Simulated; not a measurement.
**What a change does: single-point calculation on GdSF**

System: GdSF (P4/nmm, 24 atoms in the cell).
Method of the first run: DFT PBE+U, scalar-relativistic, plane waves, PAW, Ueff = 6 eV on Gd f, spin-polarised.

The structure derives from an entry of the Crystallography Open Database. Text and figures count atoms from 1; the logs count them from 0 in places.

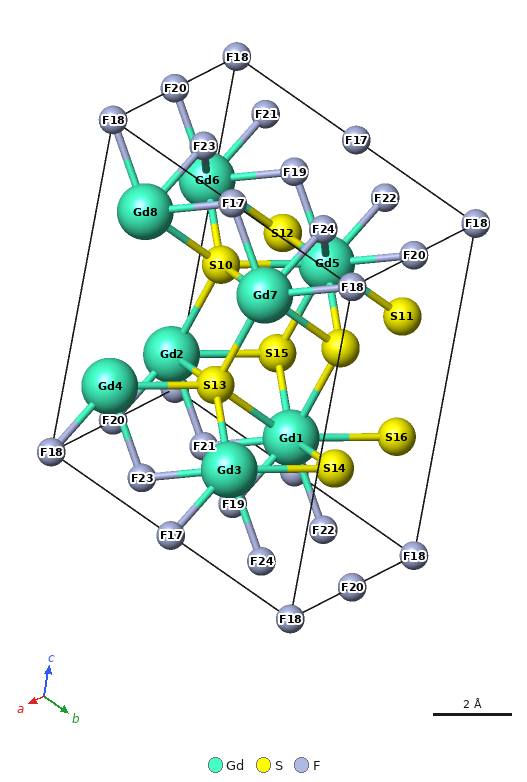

**Figure 1.** The structure as given in the input (ball-and-stick view of the cell of the calculation, seen slightly off an axis; atoms are numbered from 1 in the order of the input). An atom can appear more than once, as a periodic image.

The input, the first run:
```yaml
crystal:
  lattice:
    - [-7.7097050983, 0.0, 0.0]
    - [0.0, -7.7097050983, 0.0]
    - [3.8548525492, 3.8548525492, 6.9317428803]
  atoms:
    - { symbol: Gd, position: [0.3652566924, 0.6152566924, 0.2305133848], spin: 7.62 }
    - { symbol: Gd, position: [0.3652566924, 0.1152566924, 0.2305133848], spin: 7.62 }
    - { symbol: Gd, position: [0.8652566924, 0.6152566924, 0.2305133848], spin: 7.62 }
    - { symbol: Gd, position: [0.8652566924, 0.1152566924, 0.2305133848], spin: 7.62 }
    - { symbol: Gd, position: [0.3847433076, 0.6347433076, 0.7694866152], spin: 7.62 }
    - { symbol: Gd, position: [0.3847433076, 0.1347433076, 0.7694866152], spin: 7.62 }
    - { symbol: Gd, position: [0.8847433076, 0.6347433076, 0.7694866152], spin: 7.62 }
    - { symbol: Gd, position: [0.8847433076, 0.1347433076, 0.7694866152], spin: 7.62 }
    - { symbol: S, position: [0.57226223, 0.82226223, 0.6445244599] }
    - { symbol: S, position: [0.57226223, 0.32226223, 0.6445244599] }
    - { symbol: S, position: [0.07226223, 0.82226223, 0.6445244599] }
    - { symbol: S, position: [0.07226223, 0.32226223, 0.6445244599] }
    - { symbol: S, position: [0.67773777, 0.42773777, 0.3554755401] }
    - { symbol: S, position: [0.67773777, 0.92773777, 0.3554755401] }
    - { symbol: S, position: [0.17773777, 0.42773777, 0.3554755401] }
    - { symbol: S, position: [0.17773777, 0.92773777, 0.3554755401] }
    - { symbol: F, position: [0.0, 0.5, 0.0] }
    - { symbol: F, position: [0.0, 0.0, 0.0] }
    - { symbol: F, position: [0.5, 0.5, 0.0] }
    - { symbol: F, position: [0.5, 0.0, 0.0] }
    - { symbol: F, position: [0.25, 0.25, 0.0] }
    - { symbol: F, position: [0.25, 0.75, 0.0] }
    - { symbol: F, position: [0.75, 0.25, 0.0] }
    - { symbol: F, position: [0.75, 0.75, 0.0] }
basis:
  ecutwfc: 420
  xc_grid: 2
kpoints:
  mp_grid: { grid: [2, 2, 2], shift: [0.0, 0.0, 0.0] }
hamiltonian:
  xc: pbe
  hubbard: { sites: [{ species: Gd, l: f, u_eff: 6.0 }] }
scf:
  occupations: { method: gaussian, width: 0.02 }
  lower_state_search: "off"
output:
  forces: true
  stress: true
  eigenvalues: true
  populations: true
magnetization:
  spin_polarized: true
```

Launched with:
```bash
dft run input.yaml --threads 8 --pin off --max-ram 14336MiB --backend cpu --events-out ev --progress --plain --runs-dir out
```

Hardware: 8 threads of Arm Neoverse V2, 24 GiB of memory available, shared host.

Output, shortened to warnings, some set-up lines, iterations and results (the first run):
```
Basis set: ecut = 420 eV, 8075 PW (Γ), exchange–correlation on 108×108×120 points (8 copies of the dense FFT grid, shifted against one another)
Symmetry: 64 space group operations
k-points: 4 of 8
Initial density: superposition of atomic densities (chi_scale 0.1, normalization cell, long waves kept (reshape's long-wave potential 0.93 eV rms))
[...]
SCF iter   1: F=—  HF=-88545.747857 eV  |F-HF|=—  |Δ(HF+E_count)|=         —  Δρ=5.20e-1 (↑3.53e-1 ↓5.20e-1)  dr2=4.37e3  dr2_m=7.18e1  M=23.821 μB ∫|m|=25.007 μB  β_m=0.30  …
SCF iter   2: F=—  HF=-88628.423197 eV  |F-HF|=—  |Δ(HF+E_count)|=    8.27e1  Δρ=4.74e-1 (↑4.74e-1 ↓3.32e-1)  dr2=2.56e3  dr2_m=3.21e1  M=29.970 μB ∫|m|=30.032 μB  β_m=0.30  …
SCF iter   3: F=—  HF=-88372.427621 eV  |F-HF|=—  |Δ(HF+E_count)|=    2.56e2  Δρ=2.77e-1 (↑2.30e-1 ↓2.77e-1)  dr2=6.88e1  dr2_m=2.29e2  M=56.000 μB ∫|m|=57.411 μB  β_m=1.00  …
SCF iter   4: F=—  HF=-88333.088763 eV  |F-HF|=—  |Δ(HF+E_count)|=    3.93e1  Δρ=4.64e-2 (↑3.10e-2 ↓4.64e-2)  dr2=3.80e1  dr2_m=1.02e0  M=56.000 μB ∫|m|=57.269 μB  β_m=1.00  …
SCF iter   5: F=—  HF=-88360.226319 eV  |F-HF|=—  |Δ(HF+E_count)|=    2.71e1  Δρ=2.55e-2 (↑2.50e-2 ↓2.55e-2)  dr2=2.18e1  dr2_m=1.79e-2  M=56.000 μB ∫|m|=57.161 μB  β_m=0.30  …
[... 6 lines ...]
SCF iter  12: F=—  HF=-88389.006570 eV  |F-HF|=—  |Δ(HF+E_count)|=   3.60e-4  Δρ=1.31e-4 (↑1.28e-4 ↓1.31e-4)  dr2=2.54e-4  dr2_m=7.84e-6  M=56.000 μB ∫|m|=57.150 μB  β_m=0.88 …
SCF iter  13: F=—  HF=-88389.006738 eV  |F-HF|=—  |Δ(HF+E_count)|=   1.68e-4  Δρ=3.17e-5 (↑2.99e-5 ↓3.17e-5)  dr2=1.48e-5  dr2_m=5.20e-7  M=56.000 μB ∫|m|=57.150 μB  β_m=0.94 …
SCF iter  14: F=—  HF=-88389.007386 eV  |F-HF|=—  |Δ(HF+E_count)|=   6.48e-4  Δρ=7.25e-6 (↑7.25e-6 ↓5.88e-6)  dr2=6.49e-7  dr2_m=1.11e-8  M=56.000 μB ∫|m|=57.150 μB  β_m=0.97 …
SCF iter  15: F=-88389.007387 eV  HF=-88389.007387 eV  |F-HF|=7.65e-9  |Δ(HF+E_count)|=   6.14e-7  Δρ=2.56e-6 (↑2.56e-6 ↓2.48e-6)  dr2=7.21e-8  dr2_m=1.03e-9  M=56.000 μB …
SCF 1 converged in 15 iterations: F = -88389.007387 eV  dr2 = 7.21e-8
SCF converged after 15 iterations
Magnetization: 56.0000 μB (152.0000 up, 96.0000 down)
Absolute magnetization: 57.1491 μB (∫|ρ↑−ρ↓|, with the PAW one-centre terms)
Spin contamination: 0.0766 ħ² per cell (⟨S²⟩ above its minimum at these occupations)
Per-site moments (μB) at R_I (Å): [(6.930381456891048, 1.032744400502593), (6.930381456891047, 1.032744400502593), (6.930381456891044, 1.0327444005025928), (6.930381456891044, 1.0327444005025928), (6.930381456891042, 1.0327444005025928), (6.930381456891041, 1.0327444005025928), (6.930381456891042, …
Free energy (F): -88389.007387 eV
Harris-Foulkes:  -88389.007387 eV  (|F-HF|=7.65e-9)
Internal energy: -88389.007387 eV  (E = F + TS)
E sigma→0 (E₀):  -88389.007387 eV
Fermi energy:    11.302140 eV
--- Per-component energies (eV) ---
  E_band       = -332.272571
  E_kinetic    = 5742.170914
  E_local      = -22487.699156  (includes V_loc(G=0)·N_el)
  E_nonlocal   = 3101.928832
  E_hartree    = 9212.819891
  E_xc         = -3301.432854
  E_vxc        = -3566.942890  (∫ρ·V_xc dr)
  E_hubbard    = 0.912533  (on-site DFT+U / exact-exchange correction)
  E_vhub       = -166.959286  (the Hubbard potential's part of the band-sum identity)
  E_paw        = -57989.155255  (= ΣΔE_a)
  E_vpaw       = -1380.434670  (= ΣTr[D̂ρ^β])
  E_aug_tail   = 0.016398  (compensation charges beyond the density's cutoff)
  E_ewald      = -22668.568689
  E_smearing   = -0.000000  (= −TS)
  E_closure    = 0.000000  (closes the sum)
  Σ components = -88389.007387   (vs F -88389.007387, Δ=0.00e0)
--- Forces (eV/Å), atoms counted from 1 ---
  atom   1  Gd    -0.00000000    -0.00000000    -0.00446836
  atom   2  Gd    -0.00000000    -0.00000000    -0.00446836
  atom   3  Gd    -0.00000000    -0.00000000    -0.00446836
  atom   4  Gd    -0.00000000    -0.00000000    -0.00446836
  atom   5  Gd     0.00000000     0.00000000     0.00446836
  atom   6  Gd     0.00000000     0.00000000     0.00446836
[...]
```

For the second run the input was changed thus:
```diff
-  ecutwfc: 420
+  ecutwfc: "200 eV"
+  algorithm: density_mixing
+  mixing: { preconditioner: kerker }
-  populations: true
```

How does the second run compare with the first run?

The free energy of the second run is 7942.9 meV per atom higher, which comes mainly from the change of cutoff or grids; a solver setting shouldn't move a converged energy. The gap of 1.03 eV on the mesh closes. The net moment of the cell goes from 56.00 to 55.75 μB. The pressure goes from 0.04 to −3.34 GPa. The largest force goes from 0.004 to 1.115 eV/Å. More plane waves can only lower the energy of a fixed Hamiltonian, so the higher cutoff gives the lower value. The lower cutoff gives the lower pressure, as an incomplete plane-wave basis does (Pulay stress). The SCF takes 24 iterations against 15. The plane waves at Γ go from 8075 to 2639. On the same kind of shared host the second run took about 0.33 times as long.

Output, shortened to warnings, some set-up lines, iterations and results (the second run):
```
Warning: basis.ecutwfc = 200 eV is below the records' recommended 420 eV, and the density's cutoff is lower with it unless basis.ecutrho_ratio is high enough to keep the records' density cutoff: compare with a run at a higher cutoff
Basis set: ecut = 200 eV, 2639 PW (Γ), exchange–correlation on 72×72×90 points (8 copies of the dense FFT grid, shifted against one another)
Symmetry: 64 space group operations
k-points: 4 of 8
Initial density: superposition of atomic densities (chi_scale 0.1, normalization cell, long waves kept (reshape's long-wave potential 0.93 eV rms))
[...]
SCF iter   1: F=—  HF=-88429.497788 eV  |F-HF|=—  |Δ(HF+E_count)|=         —  Δρ=4.27e-1 (↑3.40e-1 ↓4.27e-1)  dr2=3.77e3  dr2_m=3.51e1  M=33.882 μB ∫|m|=34.626 μB  β_m=0.30  …
SCF iter   2: F=—  HF=-88293.554569 eV  |F-HF|=—  |Δ(HF+E_count)|=    1.36e2  Δρ=2.76e-1 (↑9.34e-2 ↓2.76e-1)  dr2=2.00e2  dr2_m=1.18e2  M=56.000 μB ∫|m|=57.186 μB  β_m=1.00  …
SCF iter   3: F=—  HF=-88197.841170 eV  |F-HF|=—  |Δ(HF+E_count)|=    9.57e1  Δρ=8.64e-2 (↑3.47e-2 ↓8.64e-2)  dr2=7.34e1  dr2_m=4.08e0  M=56.000 μB ∫|m|=57.307 μB  β_m=1.00  …
SCF iter   4: F=—  HF=-88184.308584 eV  |F-HF|=—  |Δ(HF+E_count)|=    1.35e1  Δρ=1.25e-1 (↑2.53e-2 ↓1.25e-1)  dr2=9.44e1  dr2_m=1.21e1  M=48.749 μB ∫|m|=48.796 μB  β_m=0.30  …
SCF iter   5: F=—  HF=-88197.105457 eV  |F-HF|=—  |Δ(HF+E_count)|=    1.28e1  Δρ=5.42e-2 (↑1.94e-2 ↓5.42e-2)  dr2=3.25e1  dr2_m=2.74e0  M=56.000 μB ∫|m|=56.696 μB  β_m=1.00  …
[... 15 lines ...]
SCF iter  21: F=—  HF=-88198.378566 eV  |F-HF|=—  |Δ(HF+E_count)|=   1.49e-6  Δρ=7.98e-5 (↑1.84e-5 ↓7.98e-5)  dr2=3.73e-5  dr2_m=6.11e-6  M=55.750 μB ∫|m|=55.895 μB  β_m=0.88 …
SCF iter  22: F=—  HF=-88198.378564 eV  |F-HF|=—  |Δ(HF+E_count)|=   1.98e-6  Δρ=3.58e-5 (↑1.07e-5 ↓3.58e-5)  dr2=7.37e-6  dr2_m=1.30e-6  M=55.750 μB ∫|m|=55.895 μB  β_m=0.86 …
SCF iter  23: F=—  HF=-88198.378564 eV  |F-HF|=—  |Δ(HF+E_count)|=   2.22e-7  Δρ=1.14e-5 (↑4.38e-6 ↓1.14e-5)  dr2=7.21e-7  dr2_m=1.44e-7  M=55.750 μB ∫|m|=55.895 μB  β_m=0.93 …
SCF iter  24: F=-88198.378564 eV  HF=-88198.378564 eV  |F-HF|=4.82e-9  |Δ(HF+E_count)|=   2.35e-7  Δρ=2.12e-6 (↑1.02e-6 ↓2.12e-6)  dr2=1.73e-8  dr2_m=5.45e-9  M=55.750 μB …
SCF 1 converged in 24 iterations: F = -88198.378564 eV  dr2 = 1.73e-8
SCF converged after 24 iterations
Magnetization: 55.7501 μB (151.8751 up, 96.1249 down)
Absolute magnetization: 55.8946 μB (∫|ρ↑−ρ↓|, with the PAW one-centre terms)
Spin contamination: 0.1551 ħ² per cell (⟨S²⟩ above its minimum at these occupations)
Per-site moments (μB) at R_I (Å): [(6.818671772984454, 1.032744400502593), (6.818671772984454, 1.032744400502593), (6.818671772984454, 1.0327444005025928), (6.818671772984454, 1.0327444005025928), (6.8186717729844535, 1.0327444005025928), (6.818671772984453, 1.0327444005025928), …
Free energy (F): -88198.378564 eV
Harris-Foulkes:  -88198.378564 eV  (|F-HF|=4.82e-9)
Internal energy: -88198.377151 eV  (E = F + TS)
E sigma→0 (E₀):  -88198.377857 eV
Entropy (-TS):   -0.001414 eV (-0.059 meV/atom)
Fermi energy:    10.417156 eV
--- Per-component energies (eV) ---
  E_band       = -587.741586
  E_kinetic    = 6088.564302
  E_local      = -22571.832547  (includes V_loc(G=0)·N_el)
  E_nonlocal   = 3292.260111
  E_hartree    = 9302.216534
  E_xc         = -3377.496205
  E_vxc        = -3664.416629  (∫ρ·V_xc dr)
  E_hubbard    = 5.735089  (on-site DFT+U / exact-exchange correction)
  E_vhub       = -159.594439  (the Hubbard potential's part of the band-sum identity)
  E_paw        = -58269.472819  (= ΣΔE_a)
  E_vpaw       = -2177.387046  (= ΣTr[D̂ρ^β])
  E_aug_tail   = 0.217072  (compensation charges beyond the density's cutoff)
  E_ewald      = -22668.568689
  E_smearing   = -0.001414  (= −TS)
  E_closure    = -0.000000  (closes the sum)
  Σ components = -88198.378564   (vs F -88198.378564, Δ=0.00e0)
--- Forces (eV/Å), atoms counted from 1 ---
  atom   1  Gd    -0.00000000    -0.00000000    -1.11460091
  atom   2  Gd    -0.00000000    -0.00000000    -1.11460091
  atom   3  Gd    -0.00000000    -0.00000000    -1.11460091
  atom   4  Gd    -0.00000000    -0.00000000    -1.11460091
  atom   5  Gd     0.00000000     0.00000000     1.11460091
[...]
```

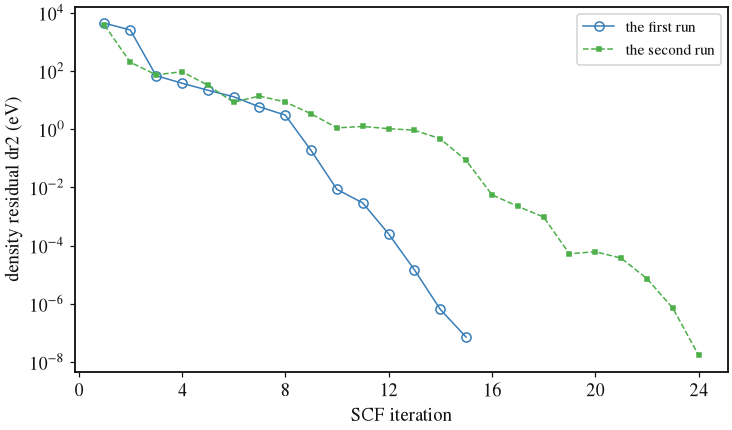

**Figure 2.** Convergence of the two runs: density residual dr2 against the SCF iteration. The first run takes 15 iterations in all, and the second run takes 24.

The two runs side by side:

```csv
quantity,the first run,the second run
outcome,converged,converged
free energy per atom (eV),−3682.8753,−3674.9324
gap on the mesh (eV),1.03,0.00
net moment of the cell (μB),56.00,55.75
absolute moment of the cell (μB),57.15,55.89
pressure (GPa),0.04,−3.34
largest force (eV/Å),0.004,1.115
SCF iterations,15,24
irreducible k-points,4,4
plane waves at Γ,8075,2639
wall time (shared host),17 s,5.7 s
```

For both runs: DFT+U on an f shell has many self-consistent states, and spin–orbit coupling is left out here. For the first run: The electronic state found may not be the lowest one. For the second run: These settings are looser than, or depart from, a standard set-up, so the numbers are not reference values for this system. Warnings: the cutoff is below the recommended one.
